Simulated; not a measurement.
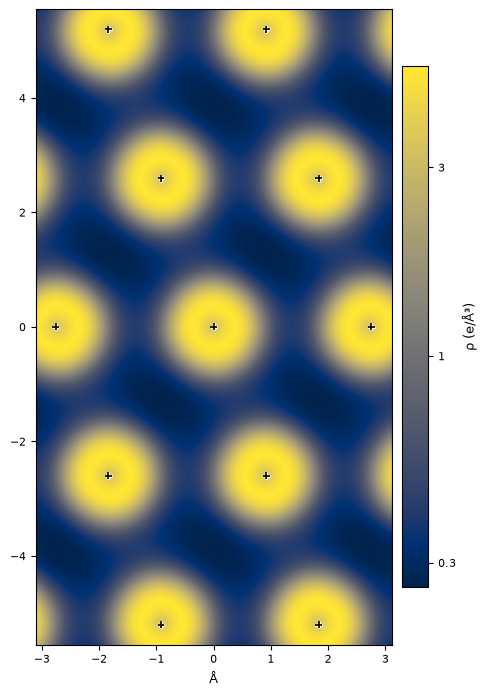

The valence electron density on a plane through atoms (crosses mark nuclei in the plane).

Level of theory: DFT PBE, scalar-relativistic, plane waves, PAW.

Candidates:
A. CdSe, a = 4.38 Å, b = 4.38 Å, c = 7.15 Å, α = 90.00°, β = 90.00°, γ = 120.00°. Space group P6₃mc; a cell that goes back to a database of computed crystals (as listed there, or changed since), not necessarily the ambient phase.
B. W, a = 5.51 Å, b = 5.51 Å, c = 5.51 Å, α = 109.47°, β = 109.47°, γ = 109.47°. Space group Im-3m.

Q: Which system is this?

A: Candidate B: W on the (100) plane of the calculation cell, which holds W. W–W (2.76 Å): ρ at the midpoint is about 0.41 e/Å³.

Run times: of two timed runs behind this, the shorter took 20 s of wall time and the longer 22 s, on 2 to 4 threads of AMD EPYC 7R43 (Zen 3) or Arm Neoverse V1. Shared hosts; development build.
